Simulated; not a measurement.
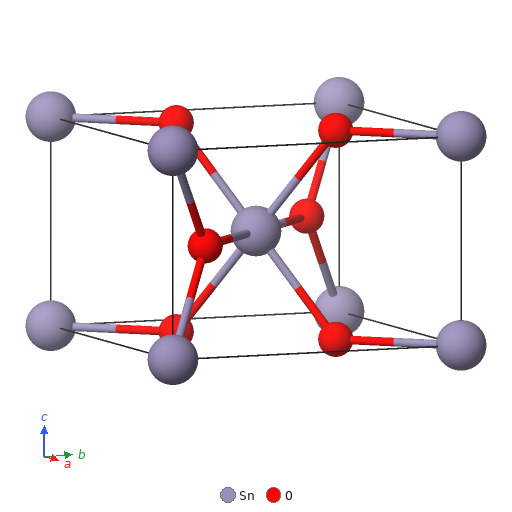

System: SnO₂, space group P4_2/mnm (No. 136). The picture shows the conventional cell.

Structure:
```
CELL_PARAMETERS angstrom
4.73735 0.00000 0.00000
0.00000 4.73735 0.00000
0.00000 0.00000 3.18640
ATOMIC_POSITIONS crystal
Sn 0.00000 0.00000 0.00000
Sn 0.50000 0.50000 0.50000
O 0.30562 0.30562 0.00000
O 0.19438 0.80562 0.50000
O 0.69438 0.69438 0.00000
O 0.80562 0.19438 0.50000
```

Computed with an electronic-structure code: periodic Kohn-Sham DFT of a crystal at fixed atoms, scaled to the stated factor times the given cell; pressure positive in compression. Level: LDA.

| setting | value |
| --- | --- |
| method | frozen-core PAW |
| relativity | scalar |
| k mesh | 4×4×6 |
| occupations | Fermi–Dirac |
| smearing width | 0.03 eV |
| wave cutoff | 420 eV |
| PAW set | soft_2 |

V(given) is 11.92 Å³/atom.

Describe the result: the pressure and largest field gradient Vzz against V/V(given). The V/V(given) takes the values 0.98, 1.00, 1.01, 1.04.

The pressure falls from 3.5 GPa at V/V(given) 0.98 to −8.6 GPa at 1.04, and changes sign near 1.00. The largest field gradient Vzz falls from −10.278 1e21 V/m² at V/V(given) 0.98 to −11.080 1e21 V/m² at 1.04.

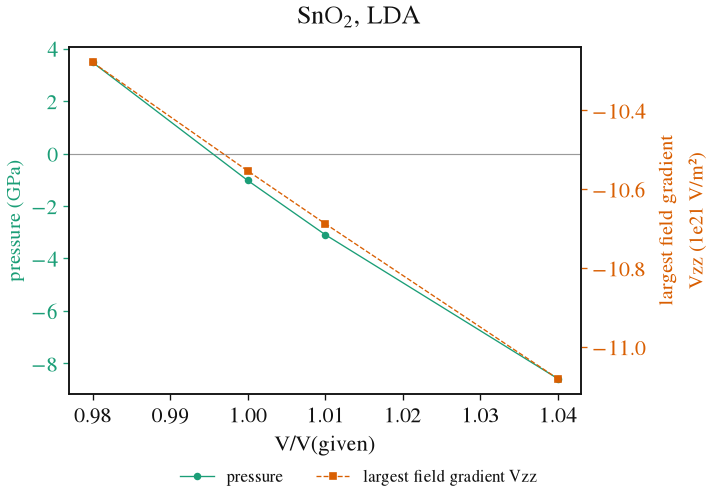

Limits of the calculation: PAW files made with PBE; field gradient without spin-orbit coupling on heavy atoms; the atomic fractions, and in a volume scan the shape, are frozen while scaling, which makes layered, chain and framework solids too stiff.

Run times: 4 timed runs behind this (inputs of 6 atoms) took 2.5 to 27 s of wall time each, on 2 threads of Arm Neoverse V1. Launch command: `dft run input.yaml --threads 2 --pin off --max-ram 8192MiB --backend cpu --events-out ev --progress --plain --runs-dir out`. The hosts were shared, and the program was a development build.
